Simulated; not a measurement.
**Phonon calculation of HfO$_{2}$ (part 2 of 2)**

Continued. System: HfO$_{2}$ (P2₁/c, 12 atoms in the cell). Method: DFT PBEsol, scalar-relativistic, plane waves, PAW, no spin polarisation; cutoff 420 eV, 6×6×6 k-mesh, fixed occupations. The structure derives from an entry of the Crystallography Open Database. It belongs to a series of runs on one base structure; here: zone-centre phonons and field response.

Geometry of the input (Å; fractional positions):
```
5.0959  0.0000  -0.0128
0.0000  5.1768  0.0000
-0.8680  0.0000  5.1992
Hf 0.2771  0.0430  0.2082
Hf 0.7229  0.5430  0.2918
Hf 0.7229  0.9570  0.7918
Hf 0.2771  0.4570  0.7082
O  0.4472  0.7582  0.4800
O  0.5528  0.2582  0.0200
O  0.5528  0.2418  0.5200
O  0.4472  0.7418  0.9800
O  0.0712  0.3372  0.3410
O  0.9288  0.8372  0.1590
O  0.9288  0.6628  0.6590
O  0.0712  0.1628  0.8410
```

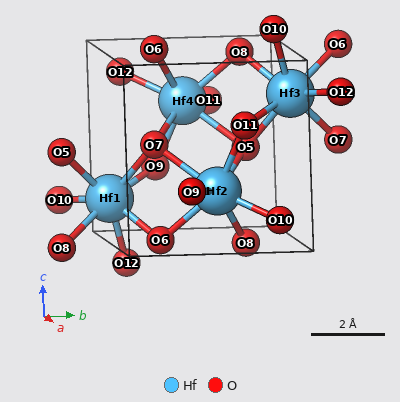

The structure as given in the input (ball-and-stick view of the cell of the calculation, seen slightly off an axis; bonded neighbours outside the cell are drawn too; atoms are numbered from 1 in the order of the input).

Output, continued:
```
  k-point 111: bands = ["-46.0547", "-46.0547", "-46.0484", "-46.0484", "-15.1981", "-15.1981", "-15.1616", "-15.1616", "-14.8099", "-14.8099", "-14.7490", "-14.7490", "-14.7429", "-14.7429", "-14.6791", "-14.6791", "-3.0191", "-3.0191", "-2.6832", "-2.6832", "-1.7596", "-1.7596", "-1.7010", "-1.7010", "4.0485", "4.0485", "4.0555", "4.0555", "4.0638", "4.0638", "4.0652", "4.0652", "4.0821", "4.0821", "4.0823", "4.0823", "4.0861", "4.0861", "4.0905", "4.0905", "4.0937", "4.0937", "4.0941", "4.0941", "4.1058", "4.1058", "4.1193", "4.1193", "4.1344", "4.1344", "4.1502", "4.1502", "9.5568", "9.5568", "9.7945", "9.7945", "10.1589", "10.1589", "10.5262", "10.5262", "11.2459", "11.2459", "11.3572", "11.3572", "11.8089", "11.8089", "11.8405", "11.8405", "12.5729", "12.5729", "12.9452", "12.9452", "13.0833", "13.0833", "13.4412", "13.4412", "18.6868", "18.6868", "19.3967", "19.3967", "19.8066", "19.8066", "20.2742", "20.2742", "21.2484", "21.2484", "21.2844", "21.2844", "22.4669", "22.4669", "23.3151", "23.3151"]
--- Phonons (Γ-DFPT): 9 representative perturbations + reference, on 112 of 216 k-points (Σ response iterations 45) ---
  k mesh reduced under 1 symmetry operation, with k and −k counted as one. Each operation leaves every solved perturbation unchanged. A smaller set is not considered because the run solves the response to a homogeneous field
  ASR residual: 1.052e-4 → 0.000e0 eV/Å²; symmetrization residual: 9.403e-7 eV/Å²
  ASR residual per site (eV/Å²): 1.39e-5 1.39e-5 1.39e-5 1.39e-5 1.05e-4 1.05e-4 1.05e-4 1.05e-4 8.60e-5 8.60e-5 8.60e-5 8.60e-5
  Γ frequencies (cm⁻¹): 0.00 0.00 0.00 116.03 127.04 129.58 130.17 143.70 163.01 179.08 226.61 238.24 246.12 249.56 249.95 309.65 323.99 325.48 331.03 342.74 376.12 384.99 390.76 400.49 482.28 490.06 500.76 501.89 537.75 557.00 591.71 616.93 641.15 652.00 718.75 755.84
  ε∞ (high-frequency dielectric tensor):
        5.037583    -0.000000     0.141360
       -0.000000     5.062801    -0.000000
        0.141359    -0.000000     4.745219
  ε⁰ (static dielectric tensor: ions relaxed, cell fixed):
       20.623210    -0.000000     1.331770
       -0.000000    18.811341    -0.000000
        1.331770    -0.000000    15.254648
  ε⁰ − ε∞ (ionic part):
       15.585628    -0.000000     1.190410
       -0.000000    13.748539    -0.000000
        1.190410    -0.000000    10.509428
  softest optical mode at Γ: 116.03 cm⁻¹; the repairs (sum rule, projections) moved no ω² at Γ by more than (1.56 cm⁻¹)²
  Born effective charges Z* (e; rows j = field, columns β = displacement):
    site 0:
         5.33613   -0.38118    0.22615
        -0.14197    5.32840    0.16944
         0.23740    0.35749    4.78773
    site 1:
         5.33613    0.38118    0.22615
         0.14197    5.32840   -0.16944
         0.23740   -0.35749    4.78773
    site 2:
         5.33613   -0.38118    0.22615
        -0.14197    5.32840    0.16944
         0.23740    0.35749    4.78773
    site 3:
         5.33613    0.38118    0.22615
         0.14197    5.32840   -0.16944
         0.23740   -0.35749    4.78773
    site 4:
        -2.37937    0.12181   -0.00203
         0.18531   -2.73536    0.35447
        -0.04838    0.42389   -2.54170
    site 5:
        -2.37937   -0.12181   -0.00203
        -0.18531   -2.73536   -0.35447
        -0.04838   -0.42389   -2.54170
    site 6:
        -2.37937    0.12181   -0.00203
         0.18531   -2.73536    0.35447
        -0.04838    0.42389   -2.54170
    site 7:
        -2.37937   -0.12181   -0.00203
        -0.18531   -2.73536   -0.35447
        -0.04838   -0.42389   -2.54170
    site 8:
        -2.95676    1.07146   -0.22412
         1.30550   -2.59304   -0.67001
        -0.18902   -0.66662   -2.24603
    site 9:
        -2.95676   -1.07146   -0.22412
        -1.30550   -2.59304    0.67001
        -0.18902    0.66662   -2.24603
    site 10:
        -2.95676    1.07146   -0.22412
         1.30550   -2.59304   -0.67001
        -0.18902   -0.66662   -2.24603
    site 11:
        -2.95676   -1.07146   -0.22412
        -1.30550   -2.59304    0.67001
        -0.18902    0.66662   -2.24603
  Z* charge neutrality: 1.764e-5 e pre-enforcement
  k-mesh period / interband length: 30.6 Å / 1.43 Å = 21.38 at k = (0.0000, 0.0000, 0.0000), direct gap 4.444 eV — 14 or more, which is no proof of convergence
  optical modes at Γ without the LO–TO term, one row a degenerate level:
      ω (cm⁻¹)  modes    IR ((D/Å)²/amu)
        116.03      1             0.0000
        127.04      1             0.0000
        129.58      1             0.0377
        130.17      1             0.0000
        143.70      1             0.0000
        163.01      1             0.0000
        179.08      1             0.8690
        226.61      1            19.4841
        238.24      1             0.0000
        246.12      1             0.2726
        249.56      1             0.0000
        249.95      1            16.8426
        309.65      1            63.0761
        323.99      1             0.0000
        325.48      1             0.0000
        331.03      1            26.4612
        342.74      1            36.7360
        376.12      1             0.0000
        384.99      1            42.2624
        390.76      1             0.0000
        400.49      1            28.4169
        482.28      1             0.0000
        490.06      1            13.4529
        500.76      1             0.0000
        501.89      1            19.8399
        537.75      1             0.0000
        557.00      1             0.0000
        591.71      1            13.5918
        616.93      1             0.0000
        641.15      1             0.0421
        652.00      1             0.0000
        718.75      1            15.6337
        755.84      1             0.0000
  optical modes at Γ + LO–TO along q̂ = [1.0000, 0.0000, 0.0000]:
      ω (cm⁻¹)  modes    IR ((D/Å)²/amu)
        116.03      1             0.0000
        127.04      1             0.0000
        129.58      1             0.0377
        130.17      1             0.0000
        143.70      1             0.0000
        163.01      1             0.0000
        179.08      1             0.8690
        238.24      1             0.0000
        244.92      1             5.4831
        246.75      1             1.3041
        249.56      1             0.0000
        249.95      1            16.8426
        323.99      1             0.0000
        325.48      1             0.0000
        330.84      1            22.2712
        342.74      1            36.7360
        376.12      1             0.0000
        381.83      1            51.0764
        390.76      1             0.0000
        400.49      1            28.4169
        442.85      1            10.8876
        482.28      1             0.0000
        490.06      1            13.4529
        500.76      1             0.0000
        537.75      1             0.0000
        557.00      1             0.0000
        591.71      1            13.5918
        601.51      1            34.3167
        616.93      1             0.0000
        641.15      1             0.0421
        652.00      1             0.0000
        755.84      1             0.0000
        789.94      1            61.6909
  optical modes at Γ + LO–TO along q̂ = [0.0000, 1.0000, 0.0000]:
      ω (cm⁻¹)  modes    IR ((D/Å)²/amu)
        116.03      1             0.0000
        127.04      1             0.0000
        129.69      1             0.0020
        130.17      1             0.0000
        143.70      1             0.0000
        163.01      1             0.0000
        180.54      1             0.0335
        226.61      1            19.4841
        238.24      1             0.0000
        246.12      1             0.2726
        249.56      1             0.0000
        270.35      1             0.6121
        309.65      1            63.0761
        323.99      1             0.0000
        325.48      1             0.0000
        331.03      1            26.4612
        373.60      1             0.7287
        376.12      1             0.0000
        384.99      1            42.2624
        390.76      1             0.0000
        465.18      1             2.7784
        482.28      1             0.0000
        500.76      1             0.0000
        501.89      1            19.8399
        537.75      1             0.0000
        555.45      1             7.9448
        557.00      1             0.0000
        616.93      1             0.0000
        641.02      1             0.0628
        652.00      1             0.0000
        718.75      1            15.6337
        728.43      1            97.8267
        755.84      1             0.0000
  optical modes at Γ + LO–TO along q̂ = [0.0000, 0.0000, 1.0000]:
      ω (cm⁻¹)  modes    IR ((D/Å)²/amu)
        116.03      1             0.0000
        127.04      1             0.0000
        129.58      1             0.0377
        130.17      1             0.0000
        143.70      1             0.0000
        163.01      1             0.0000
        179.08      1             0.8690
        229.67      1            21.3370
        238.24      1             0.0000
        246.45      1             0.0543
        249.56      1             0.0000
        249.95      1            16.8426
        314.49      1            40.8733
        323.99      1             0.0000
        325.48      1             0.0000
        342.74      1            36.7360
        353.66      1            10.0298
        376.12      1             0.0000
        390.76      1             0.0000
        400.49      1            28.4169
        482.28      1             0.0000
        490.06      1            13.4529
        495.79      1            19.6454
        500.76      1             0.0000
        537.75      1             0.0000
        557.00      1             0.0000
        591.71      1            13.5918
        616.93      1             0.0000
        632.40      1            76.8969
        641.15      1             0.0421
        652.00      1             0.0000
        721.22      1            18.1933
        755.84      1             0.0000
```

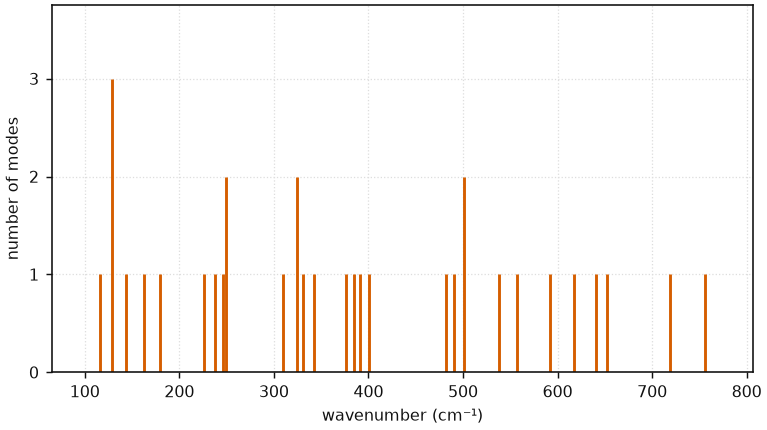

Optical phonons at the zone centre (no LO–TO term); neighbouring modes closer than 3 cm⁻¹ are counted in one stick. 33 modes from 116 to 756 cm⁻¹, none imaginary.

Summary:

| quantity | value |
| --- | --- |
| outcome | converged |
| space group (tolerance 0.01 Å) | P2₁/c (14) |
| electrons treated | 152 |
| free energy | −66901.1521 eV |
| Fermi energy | 14.170 eV |
| gap on the k-point mesh | 3.97 eV |
| ε∞ (xx, yy, zz) | 5.04, 5.06, 4.75 |
| Born charges (mean of the diagonal) | all 4 Hf atoms (5.15 e); O9, O10, O11, O12 (−2.60 e); O5, O6, O7, O8 (−2.55 e) |
| wall time | 20 min (CPU time 76 min) |
| peak memory | 5.1 GiB |

Notes:

Spin–orbit coupling is left out, which matters for Hf.

Hardware used: 4 threads of Arm Neoverse V1. The host was shared with other jobs. The program was a development build.
